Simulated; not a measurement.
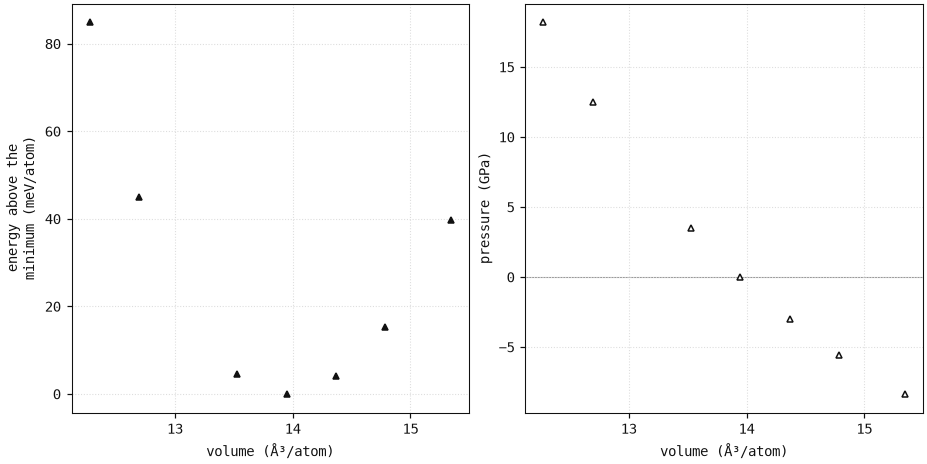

The plot gives the computed energy above the minimum and pressure against volume for LiPt, space group P-6m2 (No. 187).

Cell as given: a = 2.760 Å, b = 2.760 Å, c = 4.229 Å, α = 90.00°, β = 90.00°, γ = 120.00°; 2 atoms.

Computed with an electronic-structure code: third-order Birch-Murnaghan fit to density functional energies at scaled volumes of the given relaxed cell, shape and atoms relaxed at each volume (as far as symmetry leaves them free); energies count from the fitted minimum; plane waves with PAW datasets, Γ-centred k mesh. Level: PBE, no spin polarisation.

| setting | value |
| --- | --- |
| wave cutoff | 420 eV |
| k mesh | 18×18×10 |
| occupations | Gaussian |
| smearing width | 0.1 eV |

The point at volume 13.111 Å³/atom is left out of the plot. What does the calculation give there?

```
volume (Å³/atom)  energy above the minimum (meV/atom)  pressure (GPa)
          13.111                                 18.9            7.66
```

Wall times with 2 atoms in the input, where recorded: PBE fixed-volume relaxation (7 runs), 34 to 44 s each; PBE cell relaxation, 46 s. They ran on one thread of Arm Neoverse V1. This isn't a like-for-like benchmark. The hosts were shared with other jobs. The program was a development build.
